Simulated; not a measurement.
# Ni₂₀O (slab): what the fields show

The calculation's input:

```
crystal:
  lattice:
    - [4.9188979658, 0.0, 0.0]
    - [0.0, 4.9188979658, 0.0]
    - [0.0, 0.0, 25.9563722152]
  atoms:
    - { symbol: Ni, position: [0.25, 0.25, 0.3274725732], spin: 0.86 }
    - { symbol: Ni, position: [0.25, 0.75, 0.3274725732], spin: 0.86 }
    - { symbol: Ni, position: [0.75, 0.25, 0.3274725732], spin: 0.86 }
    - { symbol: Ni, position: [0.75, 0.75, 0.3274725732], spin: 0.86 }
    - { symbol: Ni, position: [0.5, 0.5, 0.3944731941], spin: 0.77 }
    - { symbol: Ni, position: [0.5, 0.0, 0.3944731941], spin: 0.77 }
    - { symbol: Ni, position: [0.0, 0.5, 0.3944731941], spin: 0.77 }
    - { symbol: Ni, position: [0.0, 0.0, 0.3944731941], spin: 0.77 }
    - { symbol: Ni, position: [0.75, 0.75, 0.462221788], spin: 0.77 }
    - { symbol: Ni, position: [0.75, 0.25, 0.462221788], spin: 0.77 }
    - { symbol: Ni, position: [0.25, 0.75, 0.462221788], spin: 0.77 }
    - { symbol: Ni, position: [0.25, 0.25, 0.462221788], spin: 0.77 }
    - { symbol: Ni, position: [0.0, 0.0, 0.5300866161], spin: 0.77 }
    - { symbol: Ni, position: [0.0, 0.5, 0.5300866161], spin: 0.77 }
    - { symbol: Ni, position: [0.5, 0.0, 0.5300866161], spin: 0.77 }
    - { symbol: Ni, position: [0.5, 0.5, 0.5300866161], spin: 0.77 }
    - { symbol: Ni, position: [0.25, 0.25, 0.5958826308], spin: 0.85 }
    - { symbol: Ni, position: [0.25, 0.75, 0.5958826308], spin: 0.85 }
    - { symbol: Ni, position: [0.75, 0.25, 0.5958826308], spin: 0.85 }
    - { symbol: Ni, position: [0.75, 0.75, 0.5958826308], spin: 0.85 }
    - { symbol: O, position: [0.25, 0.0, 0.652130861], spin: 2.0 }
basis:
  ecutwfc: 420
kpoints:
  mp_grid: { grid: [6, 6, 1] }
hamiltonian:
  xc: pbe
  dispersion: d3bj
scf:
  occupations: { method: gaussian, width: 0.1 }
output:
  forces: true
  eigenvalues: true
  populations: true
  write_density: true
  write_potential: true
  elf: true
  volumetric_format: npy
magnetization:
  spin_polarized: true
relax:
  adjacent_minimum: "off"
  f_tol: 0.03
  max_steps: 70
  constraints: [{ sites: [0, 1, 2, 3, 4, 5, 6, 7] }]
efield:
  axis: 3
  dipole_correction: true
```

Run with:

```sh
dft run input.yaml --threads 8 --pin off --max-ram 22528MiB --backend cpu --events-out ev --progress --plain --runs-dir out
```

The fields are those of the run's last geometry, not of the input's.

Spin-polarised.

All numbers below come from DFT PBE+D3(BJ), scalar-relativistic, plane waves, PAW.

In a PAW calculation such maps are meaningful between the atoms, not at the nuclei.

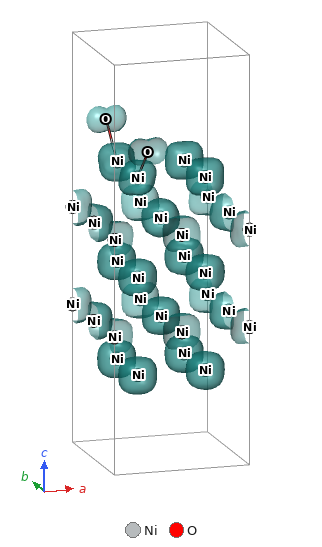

Figure 1. Isosurface of the spin density at +0.1 e/Å³ (teal), seen slightly off an axis. Sticks mark near contacts.

> Describe the spin distribution.

The largest spin moments sit on Ni: +0.7 μB (×20) in one cell of 21 atoms, with smaller moments on other sites: O (up to +0.26 μB): parallel main moments (a ferromagnetic arrangement) in this solution. The cell of the calculation (21 atoms) carries 13.7 μB of net spin moment.

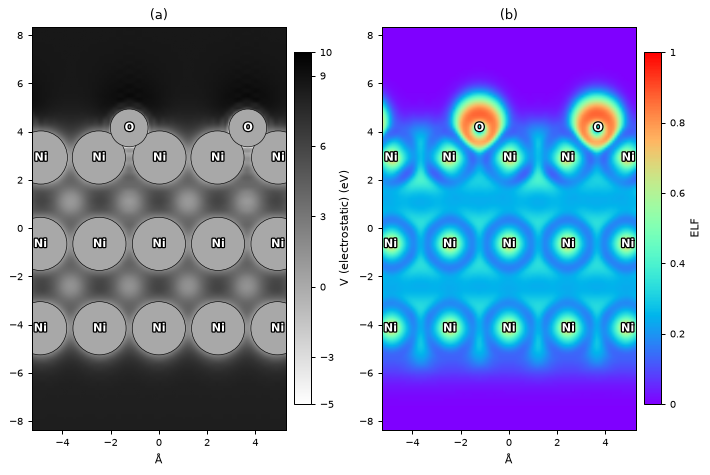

Figure 2. (a) electrostatic potential energy of an electron; (b) electron localisation function on the (100) plane of the calculation cell, a cut from vacuum to vacuum. Grey discs cover the atomic cores in the potential map.

> What do the fields say about this system?

Atoms in the plane: Ni and O. Ni–O (1.76 Å): the ELF peaks at about 0.80 in the valence shell of O, 0.6 Å from its nucleus, and is about 0.30 at the midpoint; no shared electron pair shows on this line. The features right at Ni lie inside the PAW spheres, where the map follows smoothed inner orbitals and isn't to be read closely.

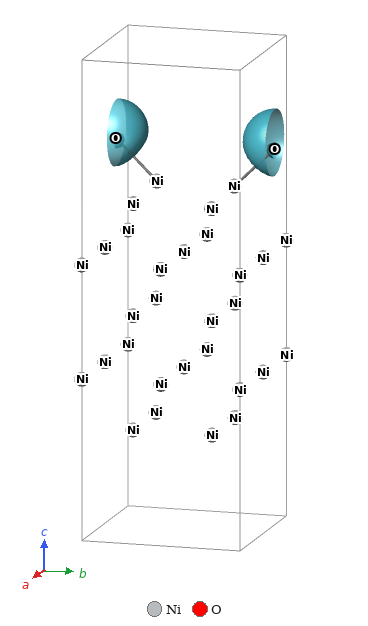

Figure 3. Isosurface of the electron localisation function at 0.55 (cyan), seen slightly off an axis. Only the valence region is drawn (cores and ρ < 0.01 e/Å³ removed). Sticks mark near contacts.

> Where are the electrons localised?

The surface consists of one region wrapped around O (its valence shell), counted in one cell of 21 atoms. Counts are for one cell; the picture repeats the cell along the surface.

> Does the calculation make it a metal, or give it a gap?

It is metallic or semimetallic at this level of theory: no gap opens.

Time and hardware: the PBE+D3(BJ) relaxation behind this (21 atoms in its input) took 20 min on 8 threads of AMD EPYC (Zen 3), with a peak memory of 6.9 GiB. The host was shared with other jobs. The program was a development build.
